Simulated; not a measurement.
```xyz
28
Lattice="6.7010 0.0000 0.0000 0.0000 6.7010 0.0000 0.0000 0.0000 6.7010" Properties=species:S:1:pos:R:3 pbc="T T T"
Hf    2.5129    0.0000    1.6752
Hf    5.8634    3.3505    5.0257
Hf    1.6752    2.5129    0.0000
Hf    5.0257    5.8634    3.3505
Hf    0.8376    0.0000    5.0257
Hf    4.1881    3.3505    1.6752
Hf    5.0257    0.8376    0.0000
Hf    1.6752    4.1881    3.3505
Hf    0.0000    1.6752    2.5129
Hf    3.3505    5.0257    5.8634
Hf    0.0000    5.0257    0.8376
Hf    3.3505    1.6752    4.1881
N     0.4222    0.4222    0.4222
N     3.7727    3.7727    3.7727
N     2.0974    4.6036    1.2531
N     5.4479    1.2531    4.6036
N     6.2788    2.9283    0.4222
N     2.9283    6.2788    3.7727
N     1.2531    2.0974    4.6036
N     4.6036    5.4479    1.2531
N     0.4222    6.2788    2.9283
N     3.7727    2.9283    6.2788
N     2.0974    2.0974    2.0974
N     5.4479    5.4479    5.4479
N     2.9283    0.4222    6.2788
N     6.2788    3.7727    2.9283
N     4.6036    1.2531    2.0974
N     1.2531    4.6036    5.4479
```

Space group I-43d; the calculation finds a residual pressure of about 2 GPa at this fixed cell.

All numbers below come from DFT r2SCAN, scalar-relativistic, plane waves, PAW.

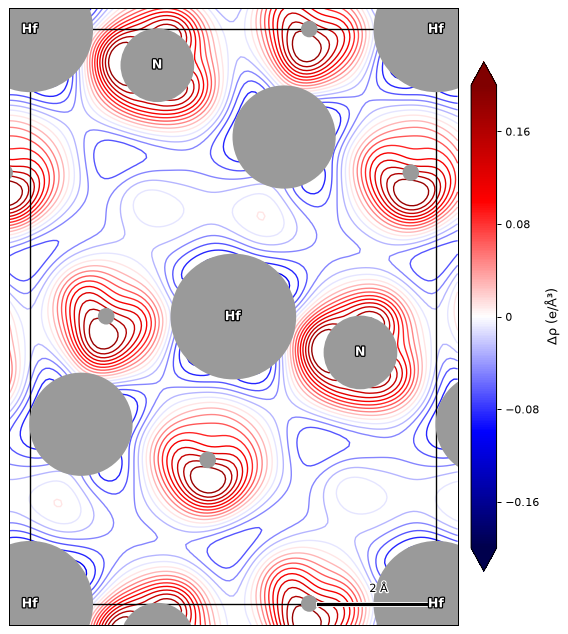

Hf₃N₄. Density of the crystal less the sum of free-atom densities: a map on the (110) plane of the conventional cell, with grey discs over the atomic cores. Cores are masked to 1.0 Å (Hf) and 0.6 Å (N).

The plotted fields are those of the smooth pseudo-waves, so they aren't physical inside the PAW spheres.

Where does charge go when the atoms form this crystal?

Answer. Hf–N (2.18 Å): Δρ is +0.06 e/Å³ at the midpoint (close to a masked core, so read it with care).
- Hf–Hf (3.13 Å): Δρ is −0.05 e/Å³ at the midpoint (this contact isn't in the plane drawn).
- Over the whole cell, outside the masked cores, the largest gain lies at the edge of the masked core of N, and the largest loss lies at the edge of the masked core of Hf.
- In all about 0.33 e an atom is rearranged against the free atoms.
- Bader charges: Hf +2.37 and N −1.78 e.

The run behind this (14 atoms in its input) needed 47 s (wall time) on 4 threads of Intel Xeon Platinum 8488C (Sapphire Rapids), with a peak memory of 1.1 GiB. Launch command: `dft run input.yaml --threads 4 --pin off --max-ram 8192MiB --backend cpu --events-out ev --progress --plain --runs-dir out`. The host was shared, so the time is rough. The program was a development build.
